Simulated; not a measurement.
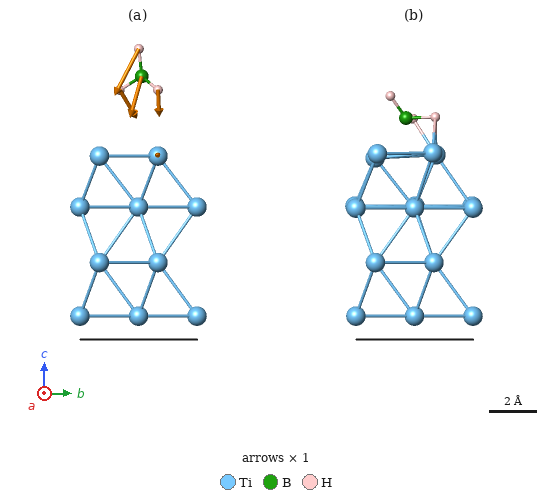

The structure of a slab of composition Ti16BH3 (cut from the P6_3/mmc phase) before (left) and after (right) a constrained relaxation, at one scale. The orange arrows give the displacements, at their true length.

The picture is a ball-and-stick view of the cell of the calculation, outlined in the plane, without the vacuum (origin shifted), seen along the a axis.

Case: 1 BH3 a cell, upright, over a bridge Ti-Ti site. The slab is the (0 0 1) face of Ti with BH3 on it. 8 atoms are held fixed.

All numbers below come from DFT PBE+D3(BJ), scalar-relativistic, plane waves, PAW.

Input file:
```yaml
crystal:
  lattice:
    - [5.7729299511, 0.0, 0.0]
    - [-2.8864649755, 4.9995039919, 0.0]
    - [0.0, 0.0, 26.6190234734]
  atoms:
    - { symbol: Ti, position: [0.3333333333, 0.1666666667, 0.3005369452] }
    - { symbol: Ti, position: [0.3333333333, 0.6666666667, 0.3005369452] }
    - { symbol: Ti, position: [0.8333333333, 0.1666666667, 0.3005369452] }
    - { symbol: Ti, position: [0.8333333333, 0.6666666667, 0.3005369452] }
    - { symbol: Ti, position: [0.1666666667, 0.3333333333, 0.3864544906] }
    - { symbol: Ti, position: [0.1666666667, 0.8333333333, 0.3864544906] }
    - { symbol: Ti, position: [0.6666666667, 0.3333333333, 0.3864544906] }
    - { symbol: Ti, position: [0.6666666667, 0.8333333333, 0.3864544906] }
    - { symbol: Ti, position: [0.3333333333, 0.1666666667, 0.4755776611] }
    - { symbol: Ti, position: [0.3333333333, 0.6666666667, 0.4755776611] }
    - { symbol: Ti, position: [0.8333333333, 0.1666666667, 0.4755776611] }
    - { symbol: Ti, position: [0.8333333333, 0.6666666667, 0.4755776611] }
    - { symbol: Ti, position: [0.1666666667, 0.3333333333, 0.5572808716] }
    - { symbol: Ti, position: [0.1666666667, 0.8333333333, 0.5572808716] }
    - { symbol: Ti, position: [0.6666666667, 0.3333333333, 0.5572808716] }
    - { symbol: Ti, position: [0.6666666667, 0.8333333333, 0.5572808716] }
    - { symbol: B, position: [0.2139523929, 0.6949402292, 0.685234476] }
    - { symbol: H, position: [0.2303930944, 0.6703197564, 0.7292593818] }
    - { symbol: H, position: [0.044099728, 0.507298773, 0.6632201448] }
    - { symbol: H, position: [0.4166666667, 0.8333333333, 0.6632201448] }
basis:
  ecutwfc: 420
kpoints:
  mp_grid: { grid: [4, 4, 1] }
hamiltonian:
  xc: pbe
  dispersion: d3bj
scf:
  occupations: { method: gaussian, width: 0.1 }
output:
  forces: true
  eigenvalues: true
  write_density: true
  write_potential: true
  elf: true
  volumetric_format: npy
relax:
  adjacent_minimum: "off"
  f_tol: 0.04
  max_steps: 100
  constraints: [{ sites: [0, 1, 2, 3, 4, 5, 6, 7] }]
efield:
  axis: 3
  dipole_correction: true
  ramp_width: 0.04
```

Run as
```bash
dft run input.yaml --threads 4 --pin off --max-ram 10240MiB --backend cpu --events-out ev --progress --plain --runs-dir out
```

What changed between the two?

Answer. The atom that moves furthest is H18 (2.27 Å at 28° to the normal (−c side)). By element the largest moves are H 2.27 Å, B 1.85 Å, Ti 0.21 Å. The lattice vectors keep their values. Near-neighbour distances that change, for instance: Ti13–B17 3.932 → 2.330 Å, Ti14–B17 3.540 → 2.123 Å, Ti14–H19 3.266 → 1.945 Å, Ti14–H20 3.168 → 1.939 Å. New near contacts form, among them: Ti14–H19 (3.27 → 1.94 Å), Ti14–H20 (3.17 → 1.94 Å), Ti15–H19 (3.39 → 2.24 Å), Ti16–H20 (3.17 → 2.28 Å). Bond angles that change, for instance: H19–B17–H20 117.0° → 96.5°, H18–B17–H19 117.1° → 114.0°. The energy falls by 3.108 eV per cell of the calculation in 22 accepted moves (24 points after the start). Largest force component left free by the constraints: 1.3 eV/Å at the start, 0.017 eV/Å at the end. The line search rejected the trial steps at points 15, 21 of the run, counted from 0. Cost: 12 min on 4 threads of Arm Neoverse V2, with other jobs on the host, peak memory 2.2 GiB.

Limits of the set-up: the periodic images lie only 5.8 Å apart, so the values are limited by the cell's size.
